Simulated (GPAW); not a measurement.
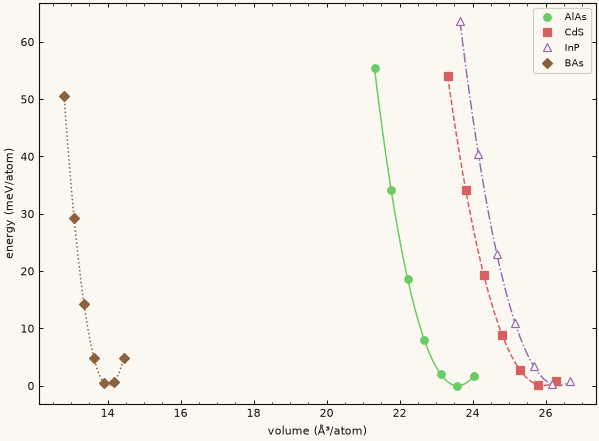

Plotted: energy against volume, with one curve for each compound, for AlAs, BAs, CdS and InP (all in space group F-43m (No. 216)).

Computed with GPAW 26.7.0: PAW DFT in plane waves, on a grid or in atomic orbitals, no spin polarisation; energies at scaled volumes of the given cell, shape and fractions fixed, counted from the fit's minimum, third-order Birch-Murnaghan fit. Level: PBE.

| setting | value |
| --- | --- |
| occupations | Fermi–Dirac |
| smearing width | 0.05 eV |
| potentials | GPAW PAW data sets (gpaw data 1.2.1) |

Settings that differ: AlAs: wave cutoff 600 eV, k mesh 8×8×8; CdS: wave cutoff 600 eV, k mesh 6×6×6; InP: wave cutoff 600 eV, k mesh 6×6×6; BAs: k mesh 8×8×8.

Q: Order the curves by fitted equilibrium volume, smallest first.

A: BAs 14.025, AlAs 23.592, CdS 25.931, InP 26.348 Å³/atom.

Q: Order the curves by fitted bulk modulus, smallest first.

A: CdS 54.0, InP 60.5, AlAs 67.5, BAs 129.7 GPa.

Note: grid eggbox errors (BAs).

Time and hardware: 4 timed runs behind this (PBE equation of state; inputs of 2 atoms) took 24 s to 3.3 min of wall time each, on one thread of various AMD EPYC and Arm Neoverse processors. The hosts were shared, so the times are rough.
